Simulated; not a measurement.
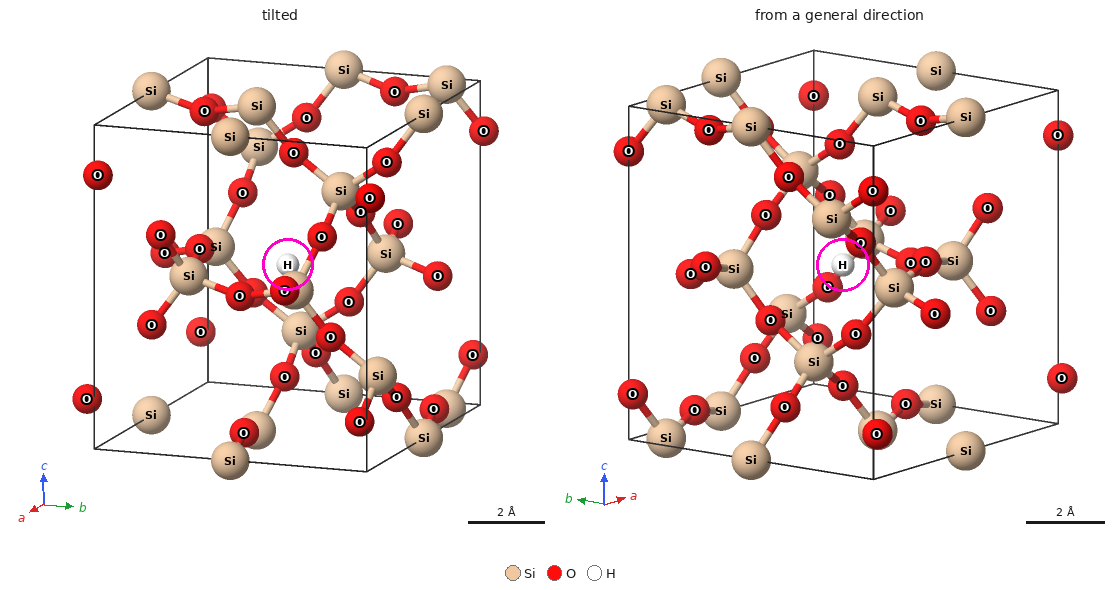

Drawn in the ball-and-stick manner and seen slightly off an axis and from a general direction. The supercell is drawn as a box. The host is SiO$_{2}$, in a cell of 36 sites, and the cell is neutral. A ring marks the defect's site.

**Name the defect and give its surroundings.**

An interstitial hydrogen atom. It has no bonds drawn to it.

The calculation used DFT PBE, scalar-relativistic, plane waves, PAW, with a cutoff energy of 420 eV, k-grid 2×2×2, Gaussian smearing of 0.01 eV, collinear spins.

**Is the defect magnetic?**

Yes, a net moment of 1.0 μB per cell in this solution.

The atoms were relaxed in the host's cell with the program, DFT PBE, scalar-relativistic, plane waves, PAW.

Run time: the PBE relaxation behind this (37 atoms in its input) needed 2.5 min of wall time on 4 threads of Arm Neoverse V1, with a peak memory of 1.6 GiB. The machine was shared, and the program was a development build.
